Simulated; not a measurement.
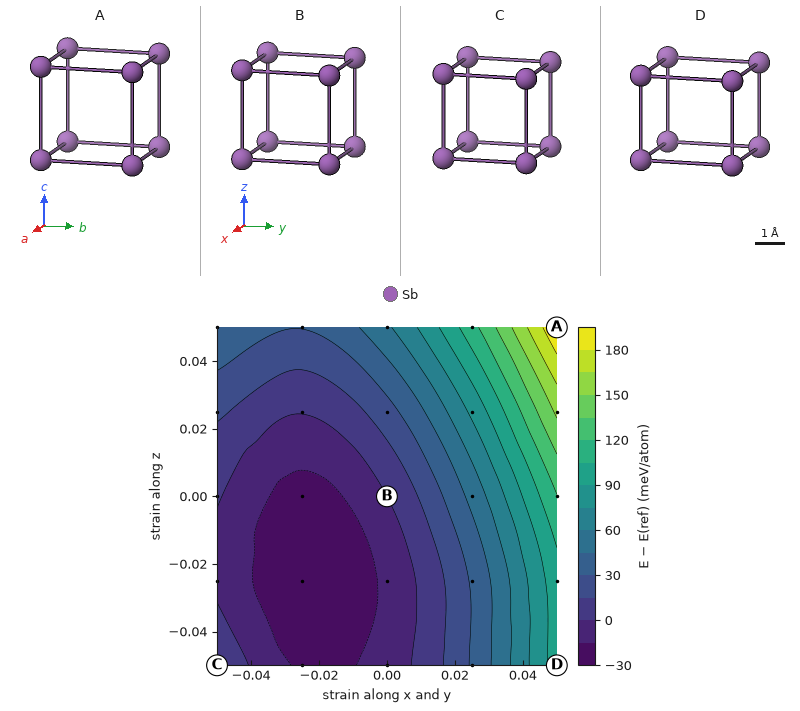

A crystal of Sb (Pm-3m): the cell is strained equally along x and y and separately along z, with the atoms kept at their fractional coordinates. x, y and z are the Cartesian axes of the input. The map is interpolated between the computed points (dots). The lettered frames are marked on it. A ball-and-stick model of the cell of the calculation, seen slightly off an axis.

These are results of DFT r2SCAN, scalar-relativistic, plane waves, PAW, not measurements. Settings: plane-wave cutoff 500 eV; k-point mesh 16 × 16 × 16; occupations gaussian; smearing width 0.15 eV; no spin polarisation. Energies (free energies at the smearing named) are counted from the cell as listed in its source, which wasn't relaxed.

Where is the lowest point of the map, and what else does it tell?

Answer. In pairs of (strain along x and y; strain along z): the lowest computed point lies at (−0.025, −0.025) (−27.7 meV/atom), the highest at (0.050, 0.050) (193.2 meV/atom). The valley is tilted: raising the in-plane strain is made harder by raising the strain along z. Over the ranges scanned the energy rises more along the first axis, the in-plane strain. The pressure runs from −8.0 GPa at (0.050, 0.050) to 6.1 GPa at (−0.050, −0.050). The frames lie at A (0.050, 0.050): 193.2 meV/atom, B (0.000, 0.000): 0.0 meV/atom, C (−0.050, −0.050): 12.8 meV/atom, D (0.050, −0.050): 97.0 meV/atom.

The computed points:

Rows: strain along x and y; columns: strain along z; values in meV/atom.

```csv
,−0.050,−0.025,0.000,0.025,0.050
−0.050,12.8,−2.2,1.3,17.7,43.5
−0.025,−16.7,−27.7,−20.2,0.6,30.6
0.000,−8.3,−11.8,0.0,24.2,57.6
0.025,31.7,31.9,49.6,78.1,114.6
0.050,97.0,99.1,119.4,152.6,193.2
```

Time and hardware: 25 of the runs behind this (r2SCAN single point) took 4.1 to 23 s of wall time each (median 15 s), on one thread of Arm Neoverse V1 or virtual AMD Turin (Zen 5). Launch command: `dft run input.yaml --threads 1 --pin off --max-ram 2560MiB --backend cpu --events-out ev --progress --plain --runs-dir out`. The hosts were shared, and the program was a development build.
